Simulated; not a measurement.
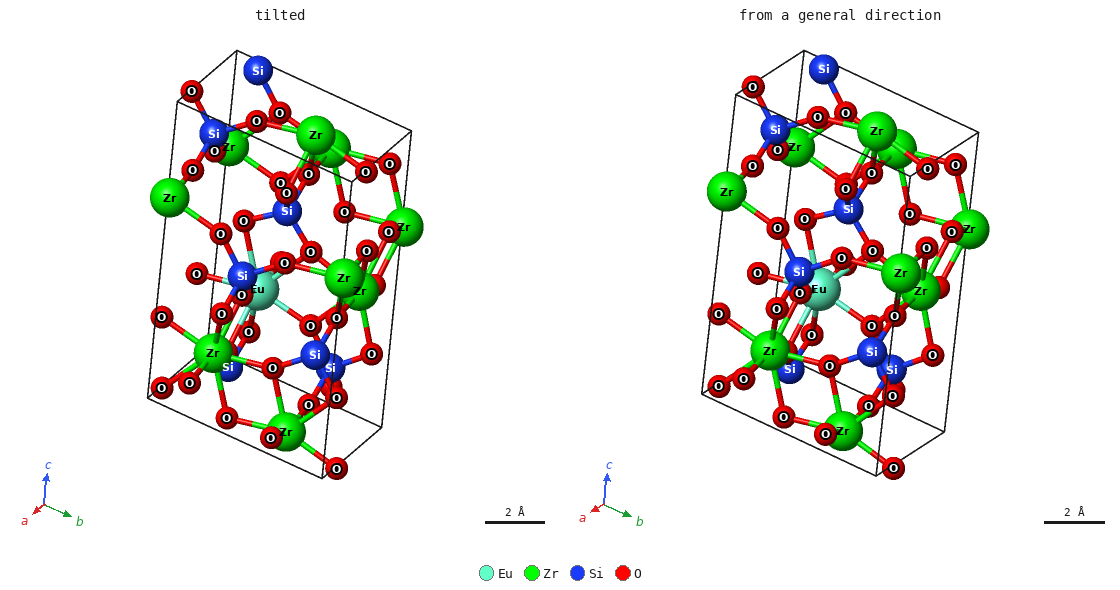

View slightly off an axis and from a general direction, drawn as a ball-and-stick model. Thin lines show the supercell, with boundary atoms drawn in all their periodic places. The host is ZrSiO$_{4}$, in a cell of 36 sites, and the cell carries a charge of -1.

> What imperfection does the supercell contain?

Europium on a zirconium site (a substitutional impurity). It is bonded to eight O at about 2.2 to 2.4 Å. Some metal-metal contacts may not be counted.

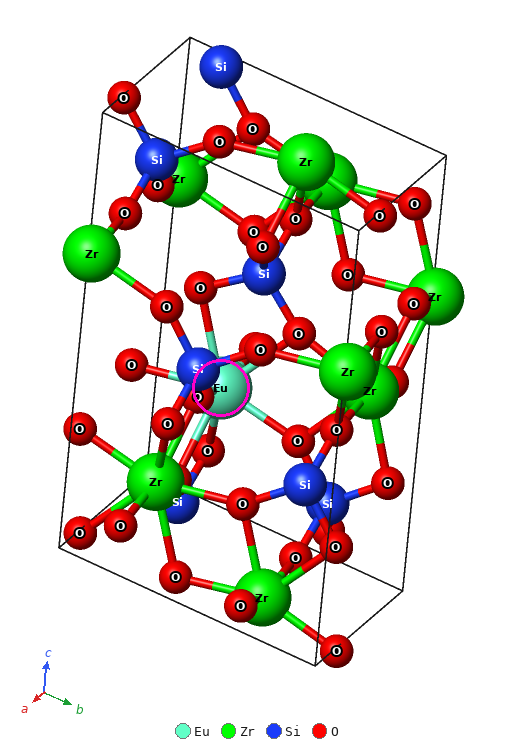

The same cell with a ring at the defect's site.

The atoms were relaxed in the host's cell with DFT PBE+U, scalar-relativistic, plane waves, PAW.

Cost: a run of the PBE+U relaxation behind this (36 atoms in its input) took 86 s of wall time on 8 threads of Arm Neoverse V1, with a peak memory of 3 GiB. The machine was shared, so the time is rough. The program was a development build.
